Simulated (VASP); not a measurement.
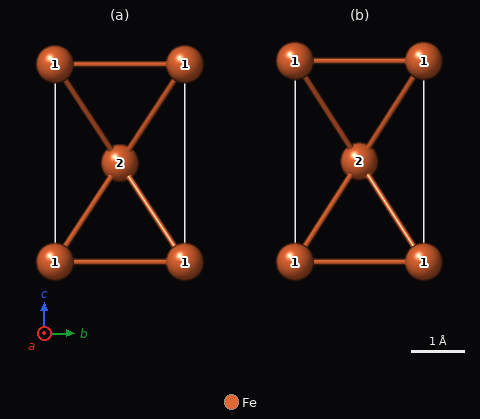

The structure of crystalline Fe (set up in I4/mmm) before (left) and after (right) a relaxation, at one scale.

Style: ball-and-stick. Shown: the cell of the calculation, along the a axis.

The run lets cell and atoms move.

Method: Kohn-Sham DFT of a periodic cell, PBE, VASP PAW PBE potentials, recommended (VASP 6.6.1).

Input file:
```
SYSTEM = Fe
  PREC = Accurate
  ENCUT = 520
  EDIFF = 1E-7
  ISMEAR = 0
  SIGMA = 0.1
  LREAL = .False.
  LASPH = .True.
  NELM = 100
  ALGO = Normal
  ISIF = 4
  LWAVE = .False.
  LCHARG = .False.
  ISPIN = 2
  MAGMOM = 2.5 -2.5
  LORBIT = 11
  LMAXMIX = 4
  GGA = PE
  IBRION = 2
  NSW = 80
  EDIFFG = -0.002
```

Command:
```bash
cat potpaw_PBE.64/Fe/POTCAR > POTCAR
mpirun -np 1 vasp_std > vasp.out
```

Question: What changed between the two?

Answer: Over 2 geometry steps the energy falls by 6.0 meV per cell of the calculation. All forces vanish by symmetry, so only the cell relaxes. The pressure goes from −13.56 to −12.76 GPa. The atoms keep their places relative to the cell (all moves are under 0.005 Å). The drawn cell changes at constant volume: a = b 2.489 → 2.468 Å (−0.8 %), c 3.788 → 3.853 Å (+1.7 %). Among the contacts that change: Fe1–Fe1 2.489 → 2.468 Å, Fe1–Fe2 2.586 → 2.599 Å. The space group stays I4/mmm (No. 139).

The PBE cell relaxation behind this (2 atoms in its input) took 3.7 min of wall time on one MPI rank of Intel Xeon 6975P-C (Granite Rapids). The host was shared, so the time is rough.
